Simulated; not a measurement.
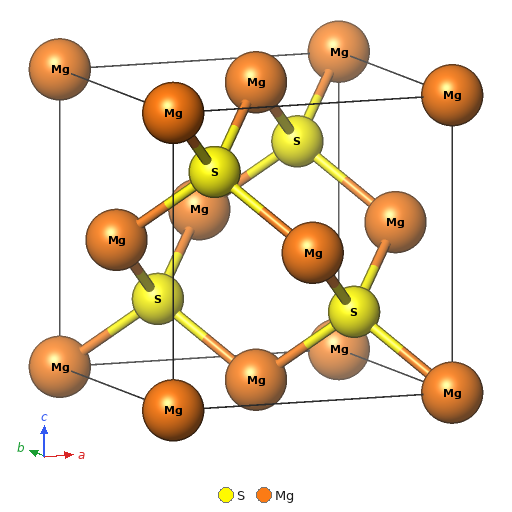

System: MgS, space group F-43m (No. 216). The picture shows the conventional cell.

Structure:
```
S Mg
1.0
     0.00000    2.83312    2.83312
     2.83312    0.00000    2.83312
     2.83312    2.83312    0.00000
S Mg
1 1
Direct
  0.25000 0.25000 0.25000
  0.00000 0.00000 0.00000
```

Calculation: plane-wave DFT, no spin polarisation; energies at scaled volumes of the given cell, shape and fractions fixed, counted from the fit's minimum, third-order Birch-Murnaghan fit. Level: PBE0.

k mesh 4×4×4; occupations Fermi–Dirac; smearing width 0.05 eV; potentials built-in PAW; wave cutoff 420 eV; density cutoff 1680 eV.

What does the calculation give for the energy against volume? The volume takes the values 21.38, 21.83, 22.29, 22.74, 23.20, 23.65, 24.10 Å³/atom.

A third-order Birch–Murnaghan fit gives V0 = 22.71 Å³/atom, B0 = 59.6 GPa and B′ = 4.0. The energy is 16.13 meV/atom at volume 21.38 Å³/atom and 14.42 meV/atom at 24.10 Å³/atom; the lowest computed point is at volume 22.74 Å³/atom (0.01 meV/atom).

```tsv
volume (Å³/atom)	energy (meV/atom)
21.38	16.13
21.83	6.77
22.29	1.53
22.74	0.01
23.20	1.86
23.65	6.77
24.10	14.42
```

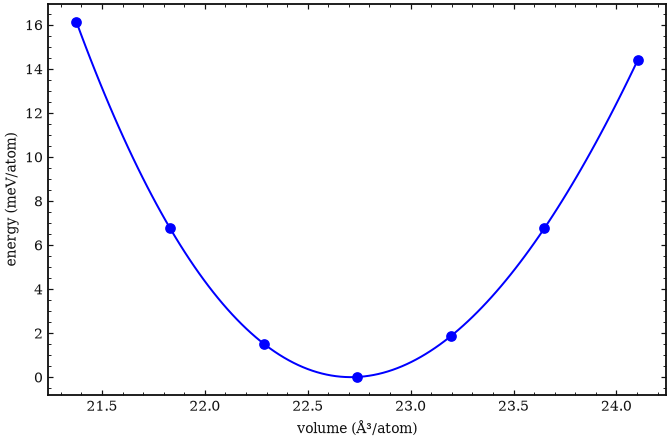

Limits of the calculation: coarse k mesh.

Run time: the PBE0 equation of state behind this (2 atoms in its input) took 58 s (wall time) on 2 threads of Intel Xeon Platinum 8375C (Ice Lake). The host was shared, so the time is rough. The program was a development build.
